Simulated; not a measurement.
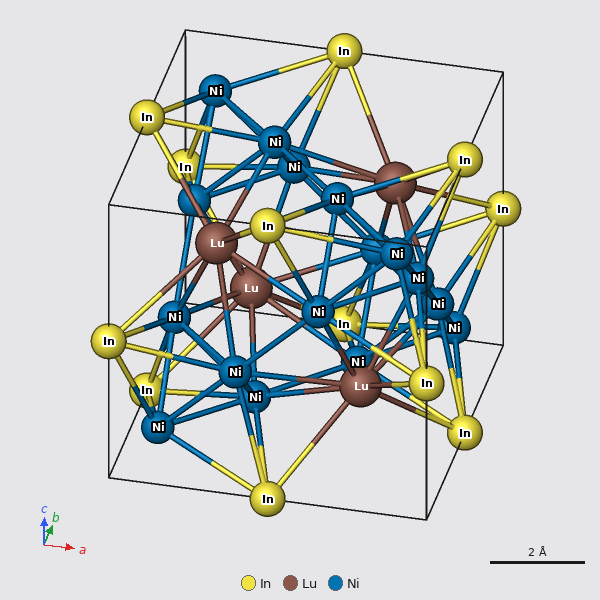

View from a general direction, drawn as a ball-and-stick model. Thin lines show the supercell, with boundary atoms drawn in all their periodic places. The host is LuInNi4, in a cell of 24 sites, and the cell is neutral.

Identify the point defect.

Answer. An indium vacancy. Around the empty site lie twelve Ni and four Lu at about 2.7 to 3.0 Å.

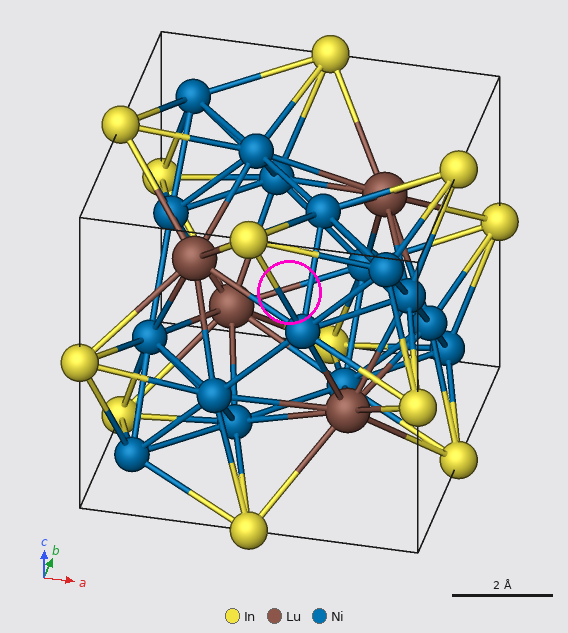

The same cell with a ring at the defect's site.

The atoms were relaxed in the host's cell with the program, DFT PBE, scalar-relativistic, plane waves, PAW.

Cost: the PBE relaxation behind this (23 atoms in its input) took 26 s on 8 threads of Intel Xeon 6975P-C (Granite Rapids), with a peak memory of 2 GiB. The machine was shared, so the time is rough. The program was a development build.
